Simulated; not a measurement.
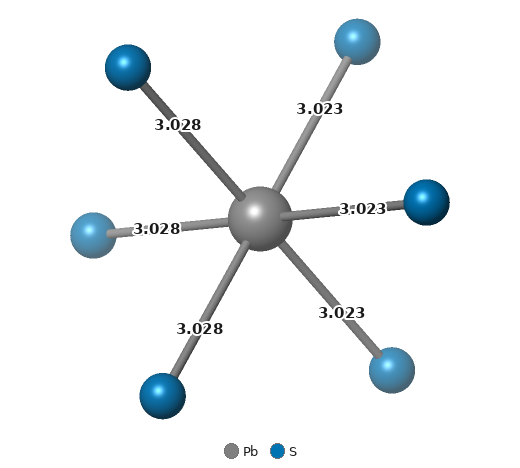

The surroundings of site Pb1 (at 0.000, 0.000, 0.022) in PbS, with bond lengths in Å.

Origin of the cell: the end point of a relaxation at fixed volume with DFT PBE+D3(BJ), scalar-relativistic, plane waves, PAW.

```yaml
crystal:
  lattice:
    - [4.27741, 0.00000, 0.00000]
    - [-2.13871, 3.70435, 0.00000]
    - [0.00000, 0.00000, 10.48565]
  atoms:
    - { symbol: Pb, position: [0.00000, 0.00000, 0.02201] }
    - { symbol: S, position: [0.33333, 0.66667, 0.18905] }
    - { symbol: Pb, position: [0.66667, 0.33333, 0.35534] }
    - { symbol: S, position: [0.00000, 0.00000, 0.52239] }
    - { symbol: Pb, position: [0.33333, 0.66667, 0.68868] }
    - { symbol: S, position: [0.66667, 0.33333, 0.85572] }
```

Bond valence s = exp((R0 − d)/b), R0 fitted to published crystal structures with b = 0.37 Å; R0 in Å: Pb2+–S 2.545.

### Calculate the bond-valence sum of Pb1 from the bonds drawn.

3 × 0.275 + 3 × 0.271 = 1.64 v.u., against a formal valence of 2: underbonded (bonds long for this ion) by 0.36.

### And over the whole structure?

```tsv
site	x, y, z	formal valence	bond-valence sum	difference
Pb1	0.000, 0.000, 0.022	+2	1.64	-0.36
S1	0.333, 0.667, 0.189	−2	1.64	-0.36
```

These sums include all anions within 5 Å. The global instability index (root mean square of the differences over all atoms) is 0.36 v.u.: above 0.2, which by the usual rule of thumb marks a strained structure, or a parameter that doesn't suit the bond. Cells relaxed with PBE tend to have slightly long bonds, which would lower such sums; a cell held at other lengths needn't follow.

The PBE+D3(BJ) fixed-volume relaxation behind this (2 atoms in its input) needed 26 s of wall time on one thread of Arm Neoverse V2. Command: `dft run input.yaml --threads 1 --pin off --max-ram 2560MiB --backend cpu --events-out ev --progress --plain --runs-dir out`. The host was shared with other jobs. The program was a development build.
